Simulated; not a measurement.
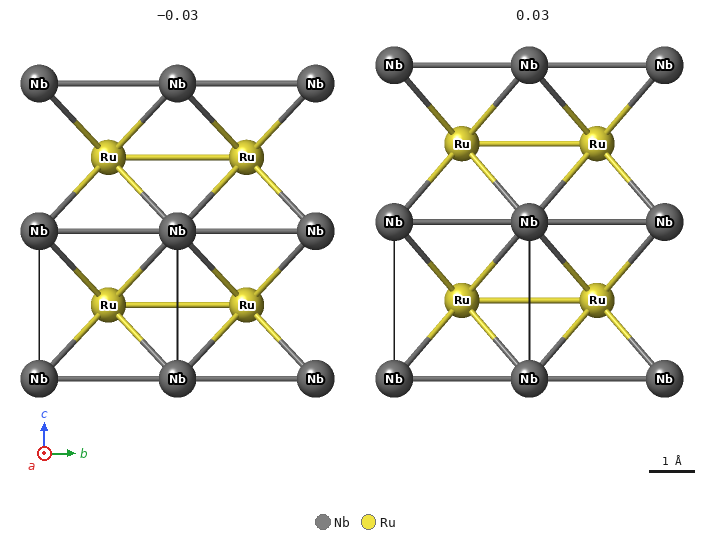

Solid NbRu (set up in P4/mmm), under uniaxial strain along c (a, b relaxed, atoms fixed by symmetry), with energies (extrapolated to zero smearing) counted from the relaxed crystal, which is the row at zero. The picture shows the first and the last member. The picture is a ball-and-stick view of the cell of the calculation, repeated 1 × 2 × 2 with one cell outlined, seen along the a axis.

Computed with an electronic-structure code: DFT r2SCAN, scalar-relativistic, plane waves, PAW. Settings: plane-wave cutoff 500 eV; k-point mesh 14 × 14 × 12; occupations gaussian; smearing width 0.1 eV; no spin polarisation; force threshold 0.008 eV/Å.

| strain | energy (meV/atom) | a (Å) | c (Å) |
| --- | --- | --- | --- |
| −0.03 | 8.91 | 3.084 | 3.295 |
| −0.02 | 4.51 | 3.071 | 3.329 |
| −0.01 | 1.35 | 3.059 | 3.363 |
| 0.0 | 0.00 | 3.048 | 3.397 |
| 0.01 | ? | ? | ? |
| 0.02 | 4.49 | 3.028 | 3.465 |
| 0.03 | 10.12 | 3.017 | 3.499 |

One row is withheld. What does the calculation give there?

A parabola through three neighbouring rows (0.0, 0.02, 0.03) gives, with Lagrange weights, (0.3333)(0.00) + (1.0000)(4.49) + (−0.3333)(10.12) = 1.12 meV/atom. The calculation gives 0.98 meV/atom (a = 3.038 Å, c = 3.431 Å). The estimate is 0.14 meV/atom too high. From the first member to the last: Nb–Nb 3.084 → 3.017 Å, Ru–Ru 3.084 → 3.017 Å, Nb–Ru 2.733 → 2.759 Å.

The whole series:

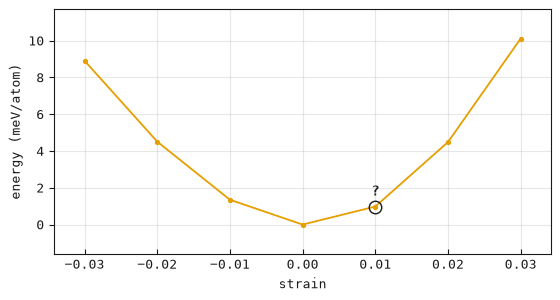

Wall-clock times with 2 atoms in the input, where recorded: r2SCAN single point, 31 s; r2SCAN cell relaxation (6 runs), 54 to 78 s each. They ran on one thread (processor not recorded). Launch command of the longest: `dft run input.yaml --threads 1 --pin off --max-ram 1331MiB --backend cpu --events-out ev --progress --plain --runs-dir out`. This isn't a like-for-like benchmark. The program was a development build.
